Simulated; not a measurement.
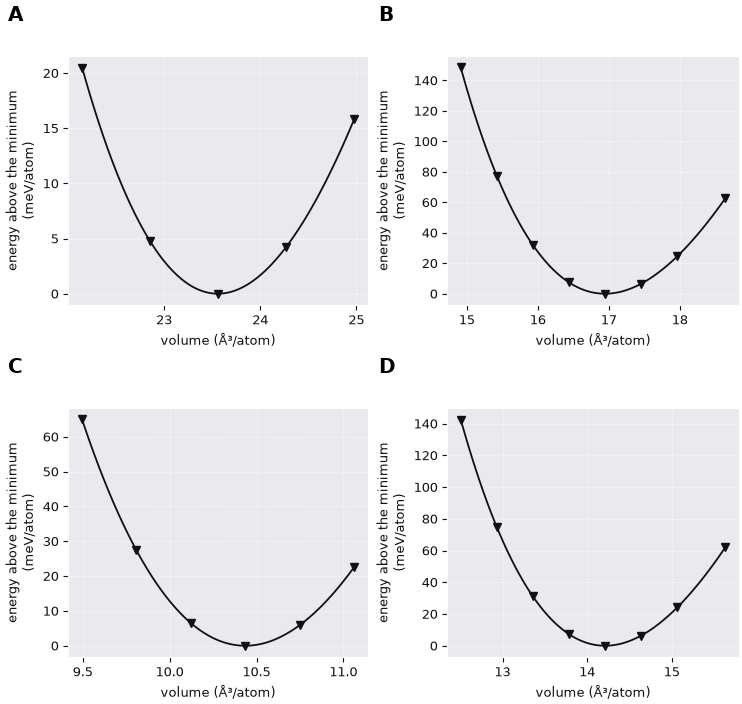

Each panel shows the energy above the minimum against volume for one of these solids: CuAu, P4/mmm (No. 123); HgPd, P4/mmm (No. 123); Sn₄Pd, Ccce (No. 68); TiO, C2/m (No. 12).

How it was computed, with an electronic-structure code: third-order Birch-Murnaghan fit to density functional energies at scaled volumes of the given relaxed cell, shape and atoms relaxed at each volume (as far as symmetry leaves them free); energies count from the fitted minimum; plane waves with PAW datasets, Γ-centred k mesh. Level: PBEsol, no spin polarisation.

Match the panels to the solids.

A is Sn₄Pd (energy above the minimum from 0.0 meV/atom to 20.5 meV/atom, V0 23.56 Å³/atom, B0 67.7 GPa); B is HgPd (energy above the minimum from 0.0 meV/atom to 148.5 meV/atom, V0 16.95 Å³/atom, B0 147 GPa); C is TiO (energy above the minimum from 0.0 meV/atom to 65.0 meV/atom, V0 10.44 Å³/atom, B0 212 GPa); D is CuAu (energy above the minimum from 0.0 meV/atom to 142.6 meV/atom, V0 14.21 Å³/atom, B0 171 GPa).

For TiO, limits of the calculation: no spin polarisation, a magnetic state may lie lower.

Time and hardware: 27 of the runs behind this (inputs of 2 to 10 atoms) needed 14 s to 3.9 min of wall time each (median 45 s), on 1 to 2 threads of Arm Neoverse V1 or Arm Neoverse V2. The hosts were shared, and the program was a development build.
